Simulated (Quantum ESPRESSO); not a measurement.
MnF2: projected density-of-states run (part 1 of 2)

- system: MnF2 (6 atoms in the cell)
- method: Kohn-Sham DFT of a periodic cell, B86bPBE with D2, SPMS 1.0 PBE, spin-polarised (Quantum ESPRESSO 7.5)

The structure derives from an entry of the Crystallography Open Database.

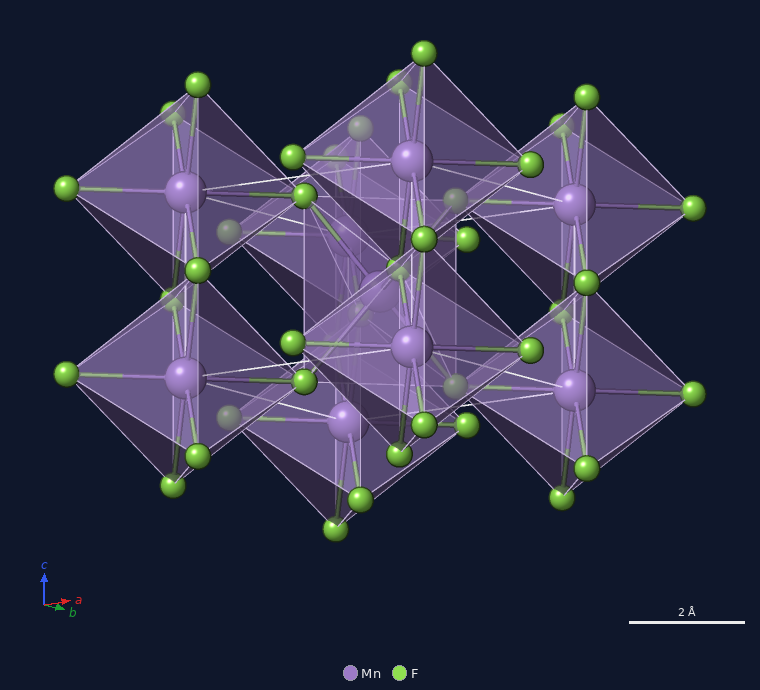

Figure 1. The input geometry (polyhedral view of the cell of the calculation, seen at an oblique angle; polyhedra are completed across the faces of the cell). An atom can appear more than once, as a periodic image.

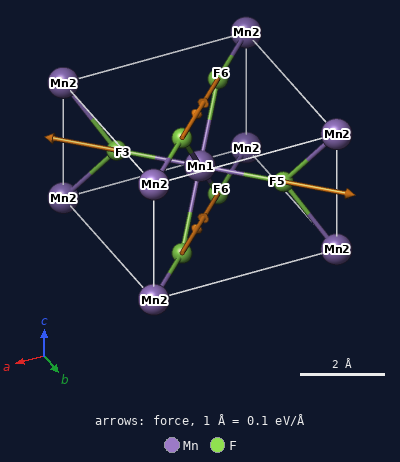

Figure 2. Forces on the atoms as orange arrows (ball-and-stick view of the cell of the calculation, seen at an oblique angle; atoms are numbered from 1 in the order of the input). The largest act on all 4 F atoms (0.18 eV/Å). 

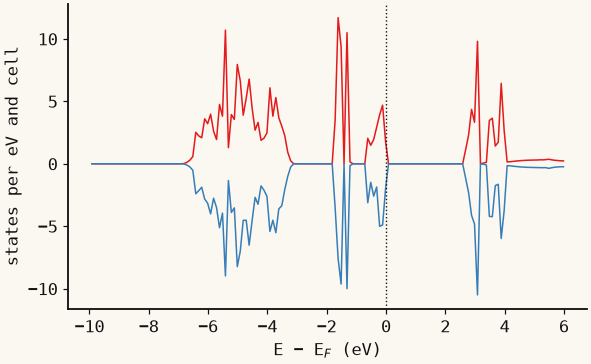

Figure 3. Density of states from the levels on the mesh of the run, whose fine structure reflects that mesh, with energies from the Fermi level of the run (spin down drawn downwards). At the top of the window the curve may fall because the computed bands end.

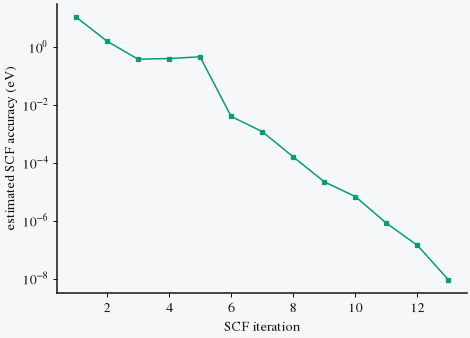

Figure 4. Convergence of the self-consistent field: estimated SCF accuracy against the iteration. The field takes 13 iterations in all.

The input that produced these results follows, with the program's output.

Input file
```
&CONTROL
  calculation = 'scf'
  prefix = 'pwscf'
  outdir = './tmp'
  pseudo_dir = './pseudo'
  tprnfor = .true.
  tstress = .true.
  disk_io = 'low'
/
&SYSTEM
  ibrav = 0
  nat = 6
  ntyp = 3
  ecutwfc = 70
  nbnd = 42
  input_dft = 'b86bpbe'
  occupations = 'smearing'
  smearing = 'fd'
  degauss = 0.00367493
  nspin = 2
  starting_magnetization(1) = 0.2667
  starting_magnetization(2) = -0.2667
  starting_magnetization(3) = 0
  vdw_corr = 'grimme-d2'
  tot_charge = 0.5
  nosym = .true.
/
&ELECTRONS
  conv_thr = 1.2d-09
  electron_maxstep = 120
  mixing_beta = 0.3
/
ATOMIC_SPECIES
Mn1   54.9380 25_Mn_15_1.8_2.3_pbe_n_v1.0.upf
Mn2   54.9380 25_Mn_15_1.8_2.3_pbe_n_v1.0.upf
F     18.9984 09_F_7_1.5_1.5_pbe_n_v1.0.upf
CELL_PARAMETERS angstrom
   4.8738000000    0.0000000000    0.0000000000
   0.0000000000    4.8738000000    0.0000000000
   0.0000000000    0.0000000000    3.3107000000
ATOMIC_POSITIONS crystal
Mn1    0.5000000000    0.5000000000    0.5000000000
Mn2    0.0000000000    0.0000000000    0.0000000000
F      0.8053000000    0.1947000000    0.5000000000
F      0.6947000000    0.6947000000    0.0000000000
F      0.1947000000    0.8053000000    0.5000000000
F      0.3053000000    0.3053000000    0.0000000000
K_POINTS automatic
2 2 3 0 0 0
```

File nscf.in
```
&CONTROL
  calculation = 'nscf'
  prefix = 'pwscf'
  outdir = './tmp'
  pseudo_dir = './pseudo'
  disk_io = 'low'
/
&SYSTEM
  ibrav = 0
  nat = 6
  ntyp = 3
  ecutwfc = 70
  nbnd = 42
  input_dft = 'b86bpbe'
  occupations = 'tetrahedra_opt'
  nspin = 2
  starting_magnetization(1) = 0.2667
  starting_magnetization(2) = -0.2667
  starting_magnetization(3) = 0
  vdw_corr = 'grimme-d2'
  tot_charge = 0.5
  nosym = .true.
/
&ELECTRONS
  conv_thr = 1d-08
  electron_maxstep = 120
  mixing_beta = 0.3
/
ATOMIC_SPECIES
Mn1   54.9380 25_Mn_15_1.8_2.3_pbe_n_v1.0.upf
Mn2   54.9380 25_Mn_15_1.8_2.3_pbe_n_v1.0.upf
F     18.9984 09_F_7_1.5_1.5_pbe_n_v1.0.upf
CELL_PARAMETERS angstrom
   4.8738000000    0.0000000000    0.0000000000
   0.0000000000    4.8738000000    0.0000000000
   0.0000000000    0.0000000000    3.3107000000
ATOMIC_POSITIONS crystal
Mn1    0.5000000000    0.5000000000    0.5000000000
Mn2    0.0000000000    0.0000000000    0.0000000000
F      0.8053000000    0.1947000000    0.5000000000
F      0.6947000000    0.6947000000    0.0000000000
F      0.1947000000    0.8053000000    0.5000000000
F      0.3053000000    0.3053000000    0.0000000000
K_POINTS automatic
3 3 5 0 0 0
```

File projwfc.in
```
&PROJWFC
  prefix = 'pwscf'
  outdir = './tmp'
  filpdos = 'p'
  Emin = -9
  Emax = 16
  DeltaE = 0.05
/
```

Launched with:
```bash
OMP_NUM_THREADS=1 pw.x -in pw.in > pw.out
OMP_NUM_THREADS=1 pw.x -in nscf.in > nscf.out
OMP_NUM_THREADS=1 projwfc.x -in projwfc.in > projwfc.out
```

Log
```
This program is part of the open-source Quantum ESPRESSO suite
     for quantum simulation of materials; please cite
         "P. Giannozzi et al., J. Phys.:Condens. Matter 21 395502 (2009);
         "P. Giannozzi et al., J. Phys.:Condens. Matter 29 465901 (2017);
         "P. Giannozzi et al., J. Chem. Phys. 152 154105 (2020);
          URL
     in publications or presentations arising from this work. More details at

     IMPORTANT: XC functional enforced from input :
     Exchange-correlation= B86BPBE
                           (   1   4  22   4   0   0   0)
     Any further DFT definition will be discarded
     Please, verify this is what you really want

     G-vector sticks info
     --------------------
     sticks:   dense  smooth     PW     G-vecs:    dense   smooth      PW
     Sum        1893    1893    545                42069    42069    6449

     Using Slab Decomposition

     bravais-lattice index     =            0
     lattice parameter (alat)  =       9.2101  a.u.
     unit-cell volume          =     530.7034 (a.u.)^3
     number of atoms/cell      =            6
     number of atomic types    =            3
     number of electrons       =        57.50
     number of Kohn-Sham states=           42
     kinetic-energy cutoff     =      70.0000  Ry
     charge density cutoff     =     280.0000  Ry
     scf convergence threshold =      1.2E-09
     mixing beta               =       0.3000
     number of iterations used =            8  plain     mixing
     Exchange-correlation= B86BPBE
                           (   1   4  22   4   0   0   0)

     celldm(1)=   9.210147  celldm(2)=   0.000000  celldm(3)=   0.000000
     celldm(4)=   0.000000  celldm(5)=   0.000000  celldm(6)=   0.000000

     crystal axes: (cart. coord. in units of alat)
               a(1) = (   1.000000   0.000000   0.000000 )
               a(2) = (   0.000000   1.000000   0.000000 )
               a(3) = (   0.000000   0.000000   0.679285 )

     reciprocal axes: (cart. coord. in units 2 pi/alat)
               b(1) = (  1.000000  0.000000  0.000000 )
               b(2) = (  0.000000  1.000000  0.000000 )
               b(3) = (  0.000000  0.000000  1.472136 )

     PseudoPot. # 1 for Mn read from file:
     25_Mn_15_1.8_2.3_pbe_n_v1.0.upf
     Pseudo is Norm-conserving + core correction, Zval = 15.0
     Generated using ONCVPSP code by D. R. Hamann
     Using radial grid of 1462 points,  6 beta functions with:
                l(1) =   0
                l(2) =   0
                l(3) =   1
                l(4) =   1
                l(5) =   2
                l(6) =   2

     PseudoPot. # 2 for Mn read from file:
     25_Mn_15_1.8_2.3_pbe_n_v1.0.upf
     Pseudo is Norm-conserving + core correction, Zval = 15.0
     Generated using ONCVPSP code by D. R. Hamann
     Using radial grid of 1462 points,  6 beta functions with:
                l(1) =   0
                l(2) =   0
                l(3) =   1
                l(4) =   1
                l(5) =   2
                l(6) =   2

     PseudoPot. # 3 for F  read from file:
     09_F_7_1.5_1.5_pbe_n_v1.0.upf
     Pseudo is Norm-conserving + core correction, Zval =  7.0
     Generated using ONCVPSP code by D. R. Hamann
     Using radial grid of  834 points,  5 beta functions with:
                l(1) =   0
                l(2) =   0
                l(3) =   1
                l(4) =   1
                l(5) =   2

     atomic species   valence    mass     pseudopotential
     Mn1              15.00    54.93800     Mn( 1.00)
     Mn2              15.00    54.93800     Mn( 1.00)
     F                 7.00    18.99840     F ( 1.00)

     Starting magnetic structure
     atomic species   magnetization
     Mn1             0.267
     Mn2            -0.267
     F               0.000

     No symmetry found

   Cartesian axes

     site n.     atom                  positions (alat units)
         1        Mn1    tau(   1) = (   0.5000000   0.5000000   0.3396426  )
         2        Mn2    tau(   2) = (   0.0000000   0.0000000   0.0000000  )
         3        F      tau(   3) = (   0.8053000   0.1947000   0.3396426  )
         4        F      tau(   4) = (   0.6947000   0.6947000   0.0000000  )
         5        F      tau(   5) = (   0.1947000   0.8053000   0.3396426  )
         6        F      tau(   6) = (   0.3053000   0.3053000   0.0000000  )

     -------------------------------------------------
     Parameters for Dispersion (Grimme-D2) Correction:
     -------------------------------------------------
       atom      VdW radius       C_6

        Mn1        2.952        374.666
        Mn2        2.952        374.666
        F          2.432         26.018

     number of k points=     8  Fermi-Dirac smearing, width (Ry)=  0.0037
                       cart. coord. in units 2pi/alat
        k(    1) = (   0.0000000   0.0000000   0.0000000), wk =   0.0833333
        k(    2) = (   0.0000000   0.0000000   0.4907119), wk =   0.1666667
        k(    3) = (   0.0000000  -0.5000000   0.0000000), wk =   0.0833333
        k(    4) = (   0.0000000  -0.5000000   0.4907119), wk =   0.1666667
        k(    5) = (  -0.5000000   0.0000000   0.0000000), wk =   0.0833333
        k(    6) = (  -0.5000000   0.0000000   0.4907119), wk =   0.1666667
        k(    7) = (  -0.5000000  -0.5000000   0.0000000), wk =   0.0833333
        k(    8) = (  -0.5000000  -0.5000000   0.4907119), wk =   0.1666667

     Dense  grid:    42069 G-vectors     FFT dimensions: (  50,  50,  36)

     Generating pointlists ...
     new r_m :   0.1781 (alat units)  1.6403 (a.u.) for type    1
     new r_m :   0.1781 (alat units)  1.6403 (a.u.) for type    2
     new r_m :   0.1781 (alat units)  1.6403 (a.u.) for type    3

     Initial potential from superposition of free atoms

     starting charge      57.9989, renormalised to      57.5000
     Starting wfcs are   36 randomized atomic wfcs +    6 random wfcs

     Self-consistent Calculation

     iteration #  1     ecut=    70.00 Ry     beta= 0.30
     Davidson diagonalization with overlap
     ethr =  1.00E-02,  avg # of iterations =  6.4

     total energy              =    -620.85587530 Ry
     estimated scf accuracy    <       0.77988154 Ry

     total magnetization       =    -0.00 Bohr mag/cell
     absolute magnetization    =     9.16 Bohr mag/cell

     iteration #  2     ecut=    70.00 Ry     beta= 0.30
     Davidson diagonalization with overlap
     ethr =  1.36E-03,  avg # of iterations =  2.2

     total energy              =    -620.93960279 Ry
     estimated scf accuracy    <       0.11422781 Ry

     total magnetization       =     0.00 Bohr mag/cell
     absolute magnetization    =     9.06 Bohr mag/cell

     iteration #  3     ecut=    70.00 Ry     beta= 0.30
     Davidson diagonalization with overlap
     ethr =  1.99E-04,  avg # of iterations =  2.1

     total energy              =    -620.95905771 Ry
     estimated scf accuracy    <       0.02760954 Ry

     total magnetization       =    -0.02 Bohr mag/cell
     absolute magnetization    =     9.09 Bohr mag/cell

     iteration #  4     ecut=    70.00 Ry     beta= 0.30
     Davidson diagonalization with overlap
     ethr =  4.80E-05,  avg # of iterations =  2.2

     total energy              =    -620.95936449 Ry
     estimated scf accuracy    <       0.02912688 Ry

     total magnetization       =     0.31 Bohr mag/cell
     absolute magnetization    =     9.15 Bohr mag/cell

     iteration #  5     ecut=    70.00 Ry     beta= 0.30
     Davidson diagonalization with overlap
     ethr =  4.80E-05,  avg # of iterations =  1.0

     total energy              =    -620.96398422 Ry
     estimated scf accuracy    <       0.03393779 Ry

     total magnetization       =    -0.35 Bohr mag/cell
     absolute magnetization    =     9.16 Bohr mag/cell

     iteration #  6     ecut=    70.00 Ry     beta= 0.30
     Davidson diagonalization with overlap
     ethr =  4.80E-05,  avg # of iterations =  1.0

     total energy              =    -620.96529614 Ry
     estimated scf accuracy    <       0.00029075 Ry

     total magnetization       =    -0.02 Bohr mag/cell
     absolute magnetization    =     9.16 Bohr mag/cell

     iteration #  7     ecut=    70.00 Ry     beta= 0.30
     Davidson diagonalization with overlap
     ethr =  5.06E-07,  avg # of iterations =  2.8

     total energy              =    -620.96530509 Ry
     estimated scf accuracy    <       0.00008502 Ry

     total magnetization       =    -0.01 Bohr mag/cell
     absolute magnetization    =     9.16 Bohr mag/cell

     iteration #  8     ecut=    70.00 Ry     beta= 0.30
     Davidson diagonalization with overlap
     ethr =  1.48E-07,  avg # of iterations =  2.0

     total energy              =    -620.96531572 Ry
     estimated scf accuracy    <       0.00001181 Ry

     total magnetization       =     0.00 Bohr mag/cell
     absolute magnetization    =     9.16 Bohr mag/cell

     iteration #  9     ecut=    70.00 Ry     beta= 0.30
     Davidson diagonalization with overlap
     ethr =  2.05E-08,  avg # of iterations =  2.0
```

Run time: the Quantum ESPRESSO run behind this (6 atoms in its input) took 87 s (wall time) on one thread of Intel Xeon Platinum 8581C (Emerald Rapids). The host was shared with other jobs, which can slow a run.
